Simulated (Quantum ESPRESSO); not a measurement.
**Relaxation of cell and atoms of Rh**

Rh (P6₃/mmc, 2 atoms in the cell), computed with Kohn-Sham DFT of a periodic cell, PBEsol with D3(BJ), GBRV 1.5 PBEsol, no spin polarisation (Quantum ESPRESSO 7.5).

The structure derives from a Materials Project entry.

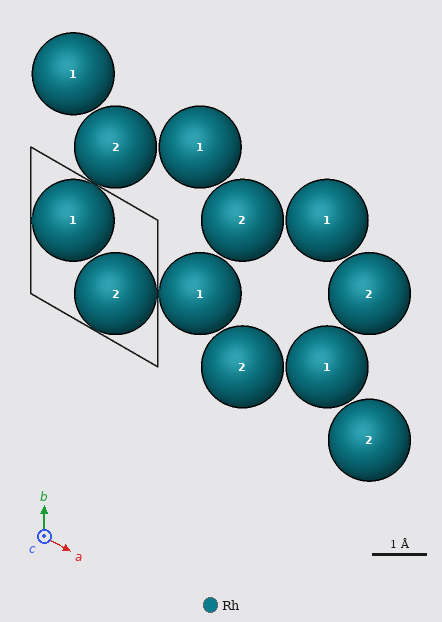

Figure 1. The structure (spheres-only view of the cell of the calculation, repeated 3 × 2 × 1, along the c axis; atoms are numbered from 1 in the order of the input). An atom can appear more than once, as a periodic image.

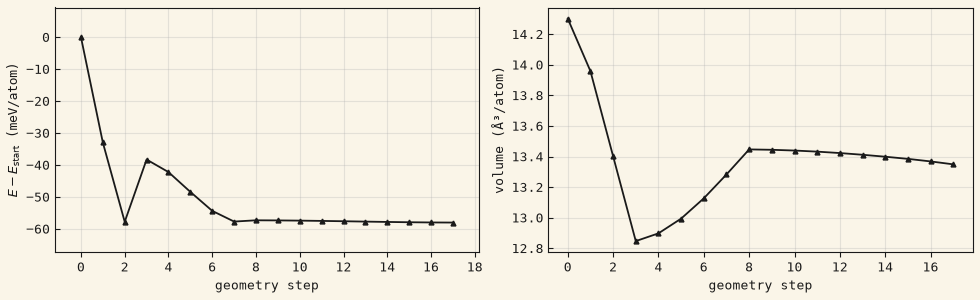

Figure 2. Progress of the relaxation, step by step (steps are counted from 0).

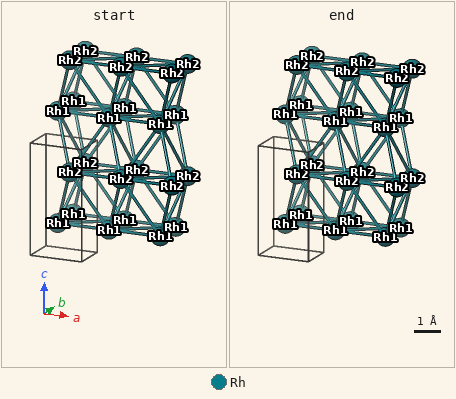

Figure 3. Before (left) and after (right) the relaxation, at one scale (ball-and-stick view of the cell of the calculation, repeated 3 × 2 × 2, seen slightly off an axis). The energy falls by 58.0 meV per atom in 17 geometry steps. All forces vanish by symmetry, so only the cell relaxes. No atom moves by more than 0.005 Å relative to the cell. The volume changes by −6.7 %, with a = b 2.731 → 2.672 Å (−2.2 %), c 4.428 → 4.319 Å (−2.5 %). Among the contacts that change: Rh1–Rh2 2.718 → 2.654 Å, Rh1–Rh1 2.731 → 2.672 Å. The space group stays P6_3/mmc (No. 194). (Atoms are counted from 1 in the order of the input.)

The input and output of the run follow.

### Input file
```python
import numpy as np
from ase.calculators.espresso import Espresso, EspressoProfile
from ase.io import read

atoms = read('Rh.cif')

input_data = {
    'control': {'calculation': 'scf', 'prefix': 'pwscf', 'outdir': './tmp', 'tprnfor': True, 'tstress': True, 'disk_io': 'low'},
    'system': {'ecutwfc': 45.0, 'ecutrho': 360.0, 'nbnd': 22, 'occupations': 'smearing', 'smearing': 'fd', 'degauss': 0.00367493, 'vdw_corr': 'grimme-d3', 'dftd3_version': 4},
    'electrons': {'conv_thr': 4e-10, 'electron_maxstep': 120, 'mixing_beta': 0.5},
}
pseudopotentials = {'Rh': 'rh_pbesol_v1.4.uspp.F.UPF'}
profile = EspressoProfile(command='mpirun -n 2 pw.x -nk 2', pseudo_dir='pseudo')
dft = Espresso(profile=profile, input_data=input_data, pseudopotentials=pseudopotentials, kpts=(11, 11, 6), koffset=(0, 0, 0))
atoms.calc = dft

from ase.optimize import FIRE
from ase.filters import FrechetCellFilter
done = FIRE(FrechetCellFilter(atoms), trajectory='opt.traj').run(fmax=0.02, steps=30)
print('converged', done)
print('cell (A)', np.round(atoms.cell.cellpar(), 5))
print(f'energy {atoms.get_potential_energy():.8f} eV')
print('forces (eV/A)')
print(np.round(atoms.get_forces(), 6))
print('stress (eV/A^3, Voigt)')
print(np.round(atoms.get_stress(), 8))
print(f'Fermi level {dft.get_fermi_level():.4f} eV')
```

### File Rh.cif
```
data_Rh
_cell_length_a 2.73097904
_cell_length_b 2.73097904
_cell_length_c 4.42848900
_cell_angle_alpha 90.00000000
_cell_angle_beta 90.00000000
_cell_angle_gamma 120.00000000
_space_group_name_H-M_alt 'P1'
_space_group_name_Hall 'P 1'
_space_group_IT_number 1
loop_
_space_group_symop_operation_xyz
'x,y,z'
loop_
_atom_site_label
_atom_site_type_symbol
_atom_site_symmetry_multiplicity
_atom_site_Wyckoff_symbol
_atom_site_fract_x
_atom_site_fract_y
_atom_site_fract_z
_atom_site_occupancy
Rh1 Rh 1 a 0.3333333333 0.6666666667 0.2500000000 1
Rh2 Rh 1 a 0.6666666667 0.3333333333 0.7500000000 1
```

Launch command:
```bash
OMP_NUM_THREADS=1 python run.py
```

### Output
```
Step          Energy          fmax
FIRE:    0    -4658.401406        1.701064
FIRE:    1    -4658.467333        1.157410
FIRE:    2    -4658.516982        0.139628
FIRE:    3    -4658.478006        1.080934
FIRE:    4    -4658.485863        0.962845
FIRE:    5    -4658.498258        0.742883
FIRE:    6    -4658.510130        0.450941
FIRE:    7    -4658.516838        0.122761
FIRE:    8    -4658.516041        0.204933
FIRE:    9    -4658.516111        0.200143
FIRE:   10    -4658.516244        0.190532
FIRE:   11    -4658.516426        0.176371
FIRE:   12    -4658.516627        0.157947
FIRE:   13    -4658.516856        0.135860
FIRE:   14    -4658.517072        0.110413
FIRE:   15    -4658.517259        0.082179
FIRE:   16    -4658.517392        0.048691
FIRE:   17    -4658.517456        0.010038
converged True
cell (A) [  2.67157   2.67157   4.31929  90.       90.      120.     ]
energy -4658.51745647 eV
forces (eV/A)
[[ 0. -0.  0.]
 [-0.  0.  0.]]
stress (eV/A^3, Voigt)
[ 0.00056283  0.00056283  0.00075197 -0.         -0.          0.        ]
Fermi level 22.1746 eV
```

### Key numbers

```tsv
quantity	value
outcome	converged
space group (tolerance 0.01 Å)	P6₃/mmc (194)
electrons treated	30
free energy	−4658.5179 eV
Fermi energy	22.175 eV
gap on the k-point mesh	none (metallic)
pressure	−0.10 GPa
final volume	26.70 Å³
largest force (length of the vector) at the end	under 0.001 eV/Å
final cell	a = 2.672 Å, b = 2.672 Å, c = 4.319 Å, α = 90.00°, β = 90.00°, γ = 120.00°
hardware	2 threads of Arm Neoverse V2, 24 GiB of memory available, shared host
wall time	3.1 min (CPU time 6.2 min)
peak memory	0.24 GiB
```

Further notes kept with the run: negative rho.
